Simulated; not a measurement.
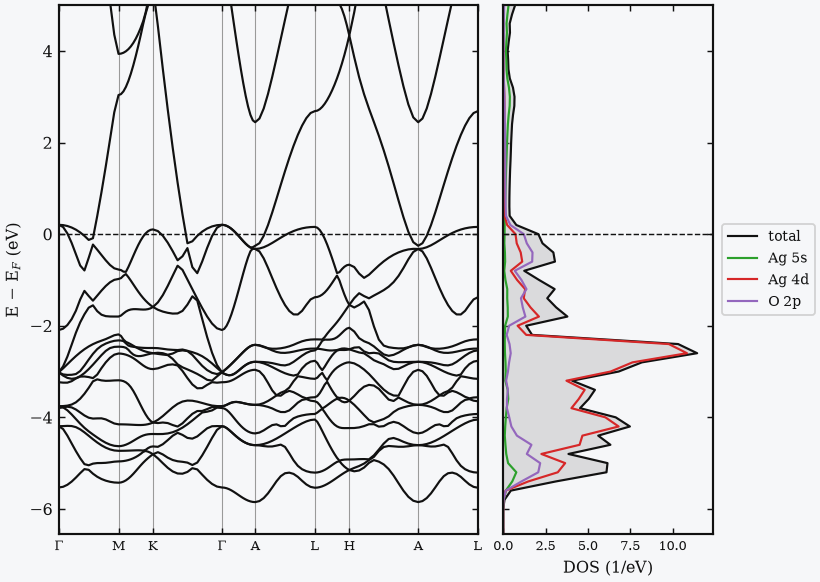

Band structure and density of states of Ag₂O, space group P-3m1 (No. 164), 3 atoms in the cell. Computed with an electronic-structure code: DFT, r2SCAN, all-electron LAPW, scalar-relativistic, no spin polarisation, 13×13×7 k mesh. Energies are counted from the Fermi level. The path runs straight from each named point to the next. The partial curves are projected on atomic shells.

A metal: 2 bands cross the Fermi level along this path. The last band that the electron count would fill rises to 0.20 eV above the Fermi level at Γ, leaving holes there, and the next band dips to 0.29 eV below it between Γ and A, holding electrons: an overlap of 0.50 eV. At L the nearest levels lie 1.38 eV below and 0.16 eV above the Fermi level. The density of states at the Fermi level isn't well fixed here: it changes fast, and within 0.3 eV it runs from 0.58 to 2.6 per eV and cell.

The cell is at −5 GPa in this functional.

The run behind this (3 atoms in its input) took 57 s of wall time on one thread (processor not recorded). Launch command: `dft run input.yaml --threads 1 --pin off --max-ram 4096MiB --backend cpu --events-out ev --progress --plain --runs-dir out`. The program was a development build.
